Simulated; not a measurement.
## Geometry relaxation, with input and output: GaN (part 2 of 3)

Continued. System: GaN (slab, 20 atoms in the cell). Method: DFT PBEsol, scalar-relativistic, plane waves, PAW, no spin polarisation; cutoff 420 eV, 8×5×1 k-mesh, Gaussian smearing of 0.05 eV. The structure derives from an entry of the Crystallography Open Database. The input holds or restrains some coordinates. It belongs to a series of runs on one base structure; here: clean surface, atoms relaxed.

Geometry of the input (Å; fractional positions):
```
3.1800  0.0000  0.0000
-1.5900  5.8542  0.0000
0.0000  0.0000  28.0372
Ga 0.8791  0.7582  0.3032
Ga 0.1475  0.2951  0.3176
N  0.7331  0.4662  0.3357
N  0.0015  0.0031  0.3501
Ga 0.4897  0.9795  0.3898
Ga 0.7582  0.5164  0.4043
N  0.3437  0.6875  0.4224
N  0.6122  0.2243  0.4368
Ga 0.1004  0.2008  0.4765
Ga 0.3688  0.7377  0.4910
N  0.9544  0.9088  0.5090
N  0.2228  0.4456  0.5235
Ga 0.7110  0.4221  0.5632
Ga 0.9795  0.9590  0.5776
N  0.5650  0.1301  0.5957
N  0.8335  0.6669  0.6102
Ga 0.3217  0.6434  0.6499
Ga 0.5901  0.1803  0.6643
N  0.1757  0.3514  0.6824
N  0.4441  0.8882  0.6968
```

Output, continued
```
SCF iter   1: F=—  HF=-41219.453608 eV  |F-HF|=—  |Δ(HF+E_count)|=         —  Δρ=1.19e-3  dr2=2.10e-2  ethr=6.14e-5  p=-0.284 e·Å  D=-9.84e-2 V/Å  ΔV_dip=2.76 eV  dr2_dipole=1.02e-2  V_vac-E_F(+/−)=7.23/4.47 eV  ⟨swp⟩=2.0  Hψ=4361  notcnv=0  defer=271
efield: sawtooth ramp at fractional position 0.9800 (handed on by an earlier solve), width 0.0400; the density the first Hamiltonian is built on has a dipole p = -0.284 e·Å; the dipole correction subtracts the counter field D = -9.84e-2 V/Å, which shifts the + side's vacuum level by +2.76 eV against the − side's; the planar-averaged density in the ramp window peaks in size at 3.0e-6 e/Å³
preconditioner: auto → LDOS  [metal: Δε(μ)=0.007 eV  Ē_g=15.593 eV  σ=0.050 eV  W_gap=0.08  n_scr=108 (ndim 8)  ℏωp=21.8 eV  f_vac=0.520  D(μ)=17.87/eV (n_scr^D=138)  β→1.0]
SCF iter   2: F=—  HF=-41219.452612 eV  |F-HF|=—  |Δ(HF+E_count)|=   9.97e-4  Δρ=9.32e-4  dr2=5.67e-3  ethr=1.16e-5  p=-0.284 e·Å  D=-9.85e-2 V/Å  ΔV_dip=2.76 eV  dr2_dipole=2.66e-4  V_vac-E_F(+/−)=7.24/4.47 eV  ⟨swp⟩=2.0  Hψ=2895  notcnv=0  defer=271
SCF iter   3: F=—  HF=-41219.452489 eV  |F-HF|=—  |Δ(HF+E_count)|=   1.23e-4  Δρ=5.28e-4  dr2=1.39e-3  ethr=3.15e-6  p=-0.284 e·Å  D=-9.85e-2 V/Å  ΔV_dip=2.76 eV  dr2_dipole=3.01e-4  V_vac-E_F(+/−)=7.24/4.47 eV  ⟨swp⟩=2.0  Hψ=3460  notcnv=0  defer=271
SCF iter   4: F=—  HF=-41219.452519 eV  |F-HF|=—  |Δ(HF+E_count)|=   3.07e-5  Δρ=2.71e-4  dr2=6.39e-4  ethr=7.72e-7  p=-0.285 e·Å  D=-9.87e-2 V/Å  ΔV_dip=2.77 eV  dr2_dipole=6.92e-5  V_vac-E_F(+/−)=7.24/4.47 eV  ⟨swp⟩=2.0  Hψ=2577  notcnv=0  defer=271
SCF iter   5: F=—  HF=-41219.452555 eV  |F-HF|=—  |Δ(HF+E_count)|=   3.55e-5  Δρ=1.88e-4  dr2=3.52e-4  ethr=3.55e-7  p=-0.285 e·Å  D=-9.88e-2 V/Å  ΔV_dip=2.77 eV  dr2_dipole=5.85e-5  V_vac-E_F(+/−)=7.24/4.47 eV  ⟨swp⟩=1.1  Hψ=2042  notcnv=0  defer=271
SCF iter   6: F=—  HF=-41219.452573 eV  |F-HF|=—  |Δ(HF+E_count)|=   1.87e-5  Δρ=9.91e-5  dr2=1.21e-4  ethr=1.96e-7  p=-0.285 e·Å  D=-9.89e-2 V/Å  ΔV_dip=2.77 eV  dr2_dipole=2.79e-5  V_vac-E_F(+/−)=7.25/4.47 eV  ⟨swp⟩=1.5  Hψ=2336  notcnv=0  defer=271
SCF iter   7: F=—  HF=-41219.452581 eV  |F-HF|=—  |Δ(HF+E_count)|=   7.95e-6  Δρ=7.17e-5  dr2=5.72e-5  ethr=6.74e-8  p=-0.285 e·Å  D=-9.89e-2 V/Å  ΔV_dip=2.77 eV  dr2_dipole=3.82e-6  V_vac-E_F(+/−)=7.25/4.47 eV  ⟨swp⟩=1.9  Hψ=2557  notcnv=0  defer=271
SCF iter   8: F=—  HF=-41219.452711 eV  |F-HF|=—  |Δ(HF+E_count)|=   1.30e-4  Δρ=4.06e-5  dr2=2.25e-5  ethr=3.18e-8  p=-0.285 e·Å  D=-9.89e-2 V/Å  ΔV_dip=2.77 eV  dr2_dipole=8.76e-7  V_vac-E_F(+/−)=7.25/4.47 eV  ⟨swp⟩=1.2  Hψ=2155  notcnv=0  defer=271
SCF iter   9: F=—  HF=-41219.452714 eV  |F-HF|=—  |Δ(HF+E_count)|=   3.12e-6  Δρ=1.87e-5  dr2=3.33e-6  ethr=1.25e-8  p=-0.285 e·Å  D=-9.89e-2 V/Å  ΔV_dip=2.77 eV  dr2_dipole=1.26e-7  V_vac-E_F(+/−)=7.25/4.47 eV  ⟨swp⟩=2.0  Hψ=2408  notcnv=0  defer=271
SCF iter  10: F=—  HF=-41219.452715 eV  |F-HF|=—  |Δ(HF+E_count)|=   8.07e-7  Δρ=1.03e-5  dr2=9.11e-7  ethr=1.85e-9  p=-0.285 e·Å  D=-9.88e-2 V/Å  ΔV_dip=2.77 eV  dr2_dipole=1.06e-8  V_vac-E_F(+/−)=7.25/4.47 eV  ⟨swp⟩=2.0  Hψ=3278  notcnv=0  defer=271
SCF iter  11: F=—  HF=-41219.452716 eV  |F-HF|=—  |Δ(HF+E_count)|=   6.00e-7  Δρ=4.22e-6  dr2=1.46e-7  ethr=5.06e-10  p=-0.285 e·Å  D=-9.88e-2 V/Å  ΔV_dip=2.77 eV  dr2_dipole=5.46e-10  V_vac-E_F(+/−)=7.25/4.47 eV  ⟨swp⟩=2.0  Hψ=2447  notcnv=0  defer=271
SCF iter  12: F=-41219.452716 eV  HF=-41219.452716 eV  |F-HF|=1.60e-7  |Δ(HF+E_count)|=   1.94e-7  Δρ=2.74e-6  dr2=4.34e-8  ethr=5.56e-11  p=-0.285 e·Å  D=-9.88e-2 V/Å  ΔV_dip=2.77 eV  dr2_dipole=2.66e-9  V_vac-E_F(+/−)=7.25/4.47 eV  ⟨swp⟩=12.8  Hψ=11234  notcnv=0
SCF 5 converged in 12 iterations: F = -41219.452716 eV  dr2 = 4.34e-8
relax step   5: F+E_penalty+E_count = -41219.45271606 eV  Δ(F+E_penalty+E_count) = -1.808e-3 eV  max|allowed force component| = 2.674e-2 eV/Å  Δτ_max = 0.0134 Å  (12 SCF iters, accepted)
```

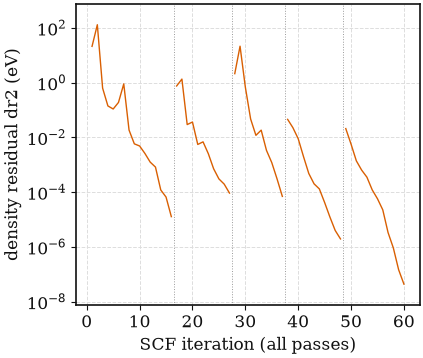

**Figure 1.** Convergence of the self-consistent field: density residual dr2 against the SCF iteration. The dotted lines part the SCF passes of the relaxation: geometry steps, rejected trials and re-solves on a re-selected basis. The 5 passes take 10 to 16 iterations each, 60 in all.

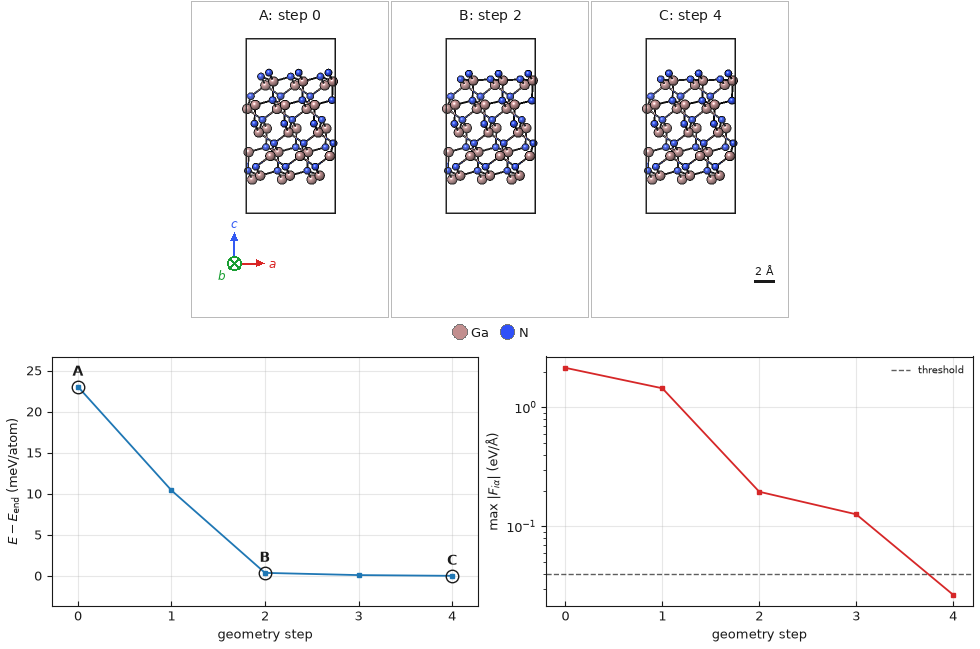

**Figure 2.** Frames of the restrained relaxation (ball-and-stick view of the 3 × 1 repeat of the cell, with the vacuum cut short (origin shifted), along the b axis) above the curves, on which the letters mark them (the first geometry is step 0 here and step 1 in the log).

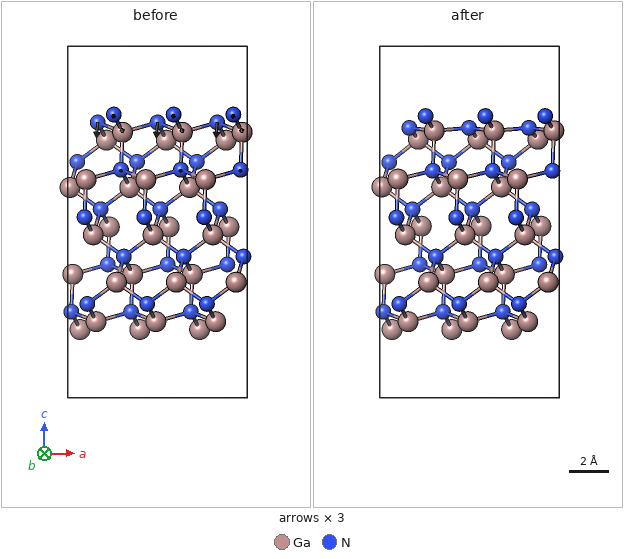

**Figure 3.** Before (left) and after (right) the restrained relaxation, at one scale (ball-and-stick view of the 3 × 1 repeat of the cell, with the vacuum cut short (origin shifted), along the b axis). The black arrows give the displacements, magnified 3 times. The energy falls by 23.0 meV per atom in 4 geometry steps. Largest force component left free by the constraints: 2.1 eV/Å at the start, 0.027 eV/Å at the end. N19 moves most: 0.29 Å. Largest moves by element: N 0.29 Å, Ga 0.10 Å. The cell doesn't change. Distances before and after: N15–Ga18 1.946 → 2.076 Å, Ga17–N20 1.946 → 1.858 Å, Ga17–N19 1.937 → 1.853 Å, Ga18–N20 1.937 → 1.858 Å. Among the angles that change: N19–Ga17–N20 109.4° → 121.8°, N15–Ga18–N19 109.6° → 98.4°, Ga17–N19–Ga18 109.4° → 118.0°. (Atoms are counted from 1 in the order of the input.)

```
SCF converged after 12 iterations
Free energy (F): -41219.452716 eV
Harris-Foulkes:  -41219.452716 eV  (|F-HF|=1.60e-7)
Internal energy: -41219.430682 eV  (E = F + TS)
E sigma→0 (E₀):  -41219.441699 eV
Entropy (-TS):   -0.022034 eV (-1.102 meV/atom)
Fermi energy:    1.225227 eV
Dipole field:    D = -0.098870 V/Å  (p = -0.285191 e·Å, saw-weighted, corrected)
Work function:   Φ+ = 7.2458 eV   Φ− = 4.4737 eV
Levels:          The Fermi level and band energies are counted from a zero that moves with the ramp; work functions are not
--- Per-component energies (eV) ---
  E_band       = -1702.899197
  E_kinetic    = 2456.713297
  E_local      = -258560.480368  (includes V_loc(G=0)·N_el)
  E_nonlocal   = 4750.792173
  E_hartree    = 127670.012811
  E_xc         = -1272.016347
  E_vxc        = -1331.452576  (∫ρ·V_xc dr)
  E_paw        = -20749.863824  (= ΣΔE_a)
  E_vpaw       = -4354.946425  (= ΣTr[D̂ρ^β])
  E_aug_tail   = 0.000056  (compensation charges beyond the density's cutoff)
  E_efield     = 0.014098  (sawtooth field / dipole correction)
  E_vefield    = -3.519691  (∫n·V_field dr)
  E_ewald      = 104476.486656
  E_core_change = 8.910766  (= ΣΔE_core)
  E_smearing   = -0.022034  (= −TS)
  E_closure    = -0.000000  (closes the sum)
  Σ components = -41219.452716   (vs F -41219.452716, Δ=0.00e0)
--- Forces (eV/Å), atoms counted from 1 ---
  atom   1  Ga    -0.00009620     0.53738685    -1.41219676
  atom   2  Ga     0.00066305    -0.04042405     0.94405733
  atom   3  N     -0.00001624    -0.85584578    -0.52564121
  atom   4  N     -0.00042090     0.38565157     0.02873165
  atom   5  Ga     0.00009557     0.17875519     0.56895228
  atom   6  Ga    -0.00065172     0.04907860     0.97362156
  atom   7  N      0.00058965    -0.15007037    -0.47739940
  atom   8  N     -0.00019205    -0.07194971    -0.48441064
  atom   9  Ga    -0.00024286    -0.02072981     0.39879042
  atom  10  Ga    -0.00005201    -0.00544351     0.00018364
  atom  11  N     -0.00005969    -0.01430677    -0.00698369
  atom  12  N     -0.00035384     0.01369060    -0.01929250
  atom  13  Ga     0.00040712    -0.01523323     0.02148562
  atom  14  Ga    -0.00023843    -0.00421878     0.00577749
  atom  15  N     -0.00009244     0.00912370    -0.00372610
  atom  16  N      0.00024432     0.01045719    -0.00636173
  atom  17  Ga    -0.00007538     0.02673916    -0.00778568
  atom  18  Ga    -0.00083671    -0.01179874     0.00017566
  atom  19  N      0.00069315    -0.01645686    -0.00108924
  atom  20  N      0.00066072    -0.00439568     0.00315149
  max |Σ_I F_I| component: 4.02e-5 eV/Å
--- Band table (eV; the first three rows and the last of 21) ---
  k-point 0: bands = ["-16.1415", "-15.6625", "-15.3858", "-14.9912", "-14.8562", "-14.4755", "-14.4507", "-14.4255", "-14.3525", "-14.3184", "-14.3005", "-14.1434", "-13.9394", "-13.6400", "-13.5905", "-13.5765", "-13.5730", "-13.5680", "-13.5045", "-13.4576", "-13.4385", "-13.4216", "-13.4012", "-13.3580", "-13.3541", "-13.3383", "-13.1746", "-13.0389", "-13.0148", "-12.9733", "-12.9503", "-12.8791", "-12.8320", "-12.7850", "-12.7608", "-12.7105", "-12.5975", "-12.4899", "-12.4448", "-12.4284", "-12.3782", "-12.3353", "-12.2701", "-12.2694", "-12.2596", "-12.1890", "-12.0430", "-11.9663", "-11.8922", "-11.8308", "-11.8244", "-11.7854", "-11.7118", "-11.6652", "-11.6626", "-11.5724", "-11.2663", "-10.8178", "-10.4930", "-9.9968", "-7.0930", "-6.4628", "-6.3083", "-5.9013", "-5.2578", "-4.7352", "-4.4580", "-3.2648", "-2.9295", "-2.6208", "-2.3032", "-1.9751", "-1.8829", "-1.6393", "-1.4469", "-1.2729", "-1.2192", "-1.0653", "-0.8559", "-0.8181", "-0.5976", "-0.4140", "-0.2266", "-0.0109", "0.0595", "0.1122", "0.6305", "0.7397", "0.9096", "1.1307", "1.3288", "2.0849", "3.0865", "3.7324", "3.9534", "4.5749", "5.2091", "5.2872", "5.5007", "5.7731", "6.2798", "6.4156", "6.7329", "6.9498", "7.4767", "7.8293", "8.1208", "8.3153", "8.4163", "8.5416"]
  k-point 1: bands = ["-16.0889", "-15.6761", "-15.3460", "-15.0139", "-14.8170", "-14.4759", "-14.4743", "-14.4246", "-14.3535", "-14.3013", "-14.2895", "-14.1361", "-13.9714", "-13.6176", "-13.5990", "-13.5756", "-13.5627", "-13.5397", "-13.5116", "-13.4612", "-13.4374", "-13.4269", "-13.4010", "-13.3649", "-13.3603", "-13.3197", "-13.1713", "-13.0327", "-13.0223", "-12.9505", "-12.9496", "-12.8887", "-12.8512", "-12.7880", "-12.7602", "-12.7007", "-12.6189", "-12.5329", "-12.4615", "-12.4453", "-12.3984", "-12.3893", "-12.3420", "-12.2636", "-12.2580", "-12.1833", "-12.0578", "-11.9453", "-11.9236", "-11.8931", "-11.8384", "-11.7984", "-11.6977", "-11.6796", "-11.6255", "-11.5713", "-11.4050", "-10.9115", "-10.4483", "-9.9089", "-6.8312", "-6.4348", "-6.0039", "-5.5714", "-5.1038", "-4.5682", "-4.0095", "-3.7891", "-3.0480", "-2.6392", "-2.5094", "-2.1429", "-1.8608", "-1.8190", "-1.5755", "-1.5422", "-1.2295", "-1.1206", "-0.8464", "-0.8242", "-0.6530", "-0.5037", "-0.3952", "-0.1930", "0.1025", "0.1336", "0.4750", "0.6885", "0.9261", "1.0573", "1.2648", "2.1048", "3.4991", "3.9661", "4.2652", "4.8822", "5.1909", "5.5455", "5.6843", "5.8158", "6.2841", "6.4645", "6.7868", "6.9952", "7.4293", "7.6258", "8.0641", "8.2182", "8.2533", "8.5065"]
  k-point 2: bands = ["-15.9831", "-15.7172", "-15.2482", "-15.0860", "-14.7185", "-14.5472", "-14.4766", "-14.4230", "-14.3554", "-14.3025", "-14.2125", "-14.1222", "-14.0509", "-13.6049", "-13.5770", "-13.5738", "-13.5502", "-13.5227", "-13.4712", "-13.4618", "-13.4354", "-13.4112", "-13.4010", "-13.3719", "-13.3716", "-13.3010", "-13.2489", "-13.0659", "-13.0273", "-12.9501", "-12.9250", "-12.9031", "-12.8524", "-12.8129", "-12.7596", "-12.7408", "-12.6860", "-12.6053", "-12.4632", "-12.4453", "-12.4053", "-12.4014", "-12.3412", "-12.2563", "-12.2206", "-12.1874", "-12.1736", "-12.0214", "-11.8942", "-11.8891", "-11.8569", "-11.8314", "-11.7940", "-11.6800", "-11.6324", "-11.5694", "-11.4401", "-11.1319", "-10.3360", "-9.8870", "-6.3937", "-6.0693", "-5.4986", "-5.0160", "-4.6638", "-4.3565", "-3.9588", "-3.6431", "-3.3969", "-2.9994", "-2.6906", "-2.6374", "-2.5693", "-1.9123", "-1.8839", "-1.5673", "-1.4231", "-1.3009", "-1.1357", "-0.8731", "-0.7388", "-0.4782", "-0.3529", "-0.1009", "0.0414", "0.1638", "0.2161", "0.5653", "0.8871", "1.1042", "1.2371", "2.1349", "4.2093", "4.3907", "4.7990", "5.1774", "5.4389", "5.6802", "5.8894", "6.1057", "6.3016", "6.5739", "6.8147", "7.0412", "7.1826", "7.4502", "7.6277", "7.8713", "8.1559", "8.3315"]
```

Cost: the PBEsol relaxation behind this (20 atoms in its input) took 16 min (wall time) on 2 threads of Arm Neoverse N1, with a peak memory of 1.5 GiB. Launch command: `dft run input.yaml --threads 2 --pin off --max-ram 4423MiB --backend cpu --events-out ev --progress --plain --runs-dir out`. The host was shared with other jobs. The program was a development build.
